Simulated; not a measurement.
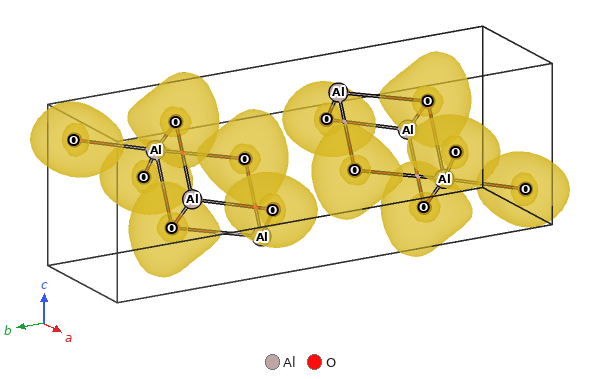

Figure 1: AlO$_{2}$. Isosurface of the ELF at 0.65 (yellow), seen at an oblique angle. Only the valence region is drawn (cores and ρ < 0.01 e/Å³ removed). Sticks mark near contacts.

Space group Cmcm (the run itself found Amm2); a cell that goes back to a database of computed crystals (as listed there, or changed since), not necessarily the ambient phase; not relaxed (largest force 0.8 eV/Å); computed pressure about −5 GPa in this cell; the SCF solution may not be the lowest one; spin-polarised.

Level of theory: DFT PBEsol, scalar-relativistic, plane waves, PAW.

In a PAW calculation such maps are meaningful between the atoms, not at the nuclei.

Input file:

```
crystal:
  lattice:
    - [1.488162, -5.402833, 0.0]
    - [1.488162, 5.402833, 0.0]
    - [0.0, 0.0, 3.646612]
  atoms:
    - { symbol: Al, position: [0.331867, 0.668133, 0.25] }
    - { symbol: Al, position: [0.668133, 0.331867, 0.75] }
    - { symbol: O, position: [0.705816, 0.294184, 0.25] }
    - { symbol: O, position: [0.294184, 0.705816, 0.75] }
    - { symbol: O, position: [0.938928, 0.061072, 0.25], spin: 1.0 }
    - { symbol: O, position: [0.061072, 0.938928, 0.75], spin: -1.0 }
basis:
  ecutwfc: 420
kpoints:
  mp_grid: { grid: [12, 12, 10] }
hamiltonian:
  xc: pbesol
scf:
  occupations: { method: gaussian, width: 0.1 }
  lower_state_search: "off"
output:
  forces: true
  stress: true
  eigenvalues: true
  populations: true
  write_density: true
  write_potential: true
  elf: true
  volumetric_format: npy
magnetization:
  spin_polarized: true
```

Command:

```sh
dft run input.yaml --threads 1 --pin off --max-ram 2560MiB --backend cpu --events-out ev --progress --plain --runs-dir out
```

Below, planes, directions and counts refer to the conventional cell (a = 2.98 Å, b = 10.81 Å, c = 3.65 Å, α = 90.00°, β = 90.00°, γ = 90.00°).

Question: What do the ELF domains correspond to?

Answer: The ELF exceeds this value in eight regions on O in which the atom's valence shell and bonds are merged, counted in one cell of 12 atoms. Any copies at cell faces, edges or corners count once.

Values along some short contacts:
Al–O (1.87 Å): the ELF peaks at about 0.85 in the valence shell of O, 0.6 Å from its nucleus, and is about 0.80 at the midpoint. Al–O (2.02 Å): the ELF peaks at about 0.85 in the valence shell of O, 0.7 Å from its nucleus, and is about 0.75 at the midpoint.

The PBEsol single point behind this (6 atoms in its input) took 3.7 min of wall time on one thread of Intel Xeon at 2.7 GHz, with a peak memory of 0.84 GiB. The host was shared, and the program was a development build.
